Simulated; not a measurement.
System: wurtzite InP, space group P6_3mc, 4 atoms in the cell. The cell is scaled at fixed shape and fractional positions. At 25.73 Å³/atom, a = 4.168 Å, c = 6.840 Å (hexagonal axes). Computed with an electronic-structure code: r2SCAN, built-in PAW, no spin polarisation, no spin-orbit coupling, 7×7×4 k mesh, 500 eV cutoff.

At 0.1 GPa the lowest conduction levels at the points plotted lie 1.11 eV (Γ) and 2.14 eV (A) above the valence top at Γ.

How does each level move from −3.4 GPa to 5.0 GPa?

Γ rises by 0.73 eV and A rises by 0.37 eV. Straight lines through the points have slopes of +86 at Γ and +44 at A (meV per GPa). The points bend away from straight lines by up to 0.03 eV, so these are means over the range. The lowest is the one at Γ, over the whole range, so among these points the gap stays direct.

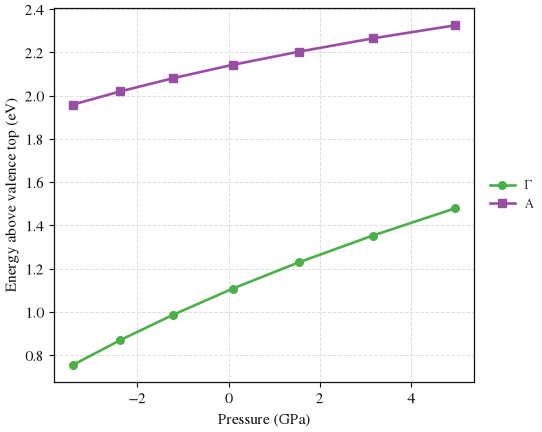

Lowest conduction level at each named k point, counted from the valence-band top at Γ.

| pressure | Γ (eV) | A (eV) | volume (Å³/atom) |
| --- | --- | --- | --- |
| −3.4 GPa | 0.75 | 1.96 | 27.27 |
| −2.4 GPa | 0.87 | 2.02 | 26.76 |
| −1.2 GPa | 0.99 | 2.08 | 26.24 |
| 0.1 GPa | 1.11 | 2.14 | 25.73 |
| 1.5 GPa | 1.23 | 2.20 | 25.21 |
| 3.2 GPa | 1.35 | 2.27 | 24.70 |
| 5.0 GPa | 1.48 | 2.33 | 24.18 |

Spin-orbit coupling is left out, which matters for In. The PAW data sets were made with another functional. LDA, GGA and most meta-GGA functionals understate gaps. The usual form of InP is zincblende.

Wall-clock times with 4 atoms in the input: r2SCAN single point (6 runs), 7.2 to 9.1 s each on 2 threads of Arm Neoverse V1; r2SCAN band structure, 19 s on 2 threads of Intel Xeon at 2.7 GHz. Launch command of the longest: `dft run input.yaml --threads 2 --pin off --max-ram 5632MiB --backend cpu --events-out ev --progress --plain --runs-dir out`. Each time covers all that its run computed. The hosts were shared, so the times are rough. The program was a development build.
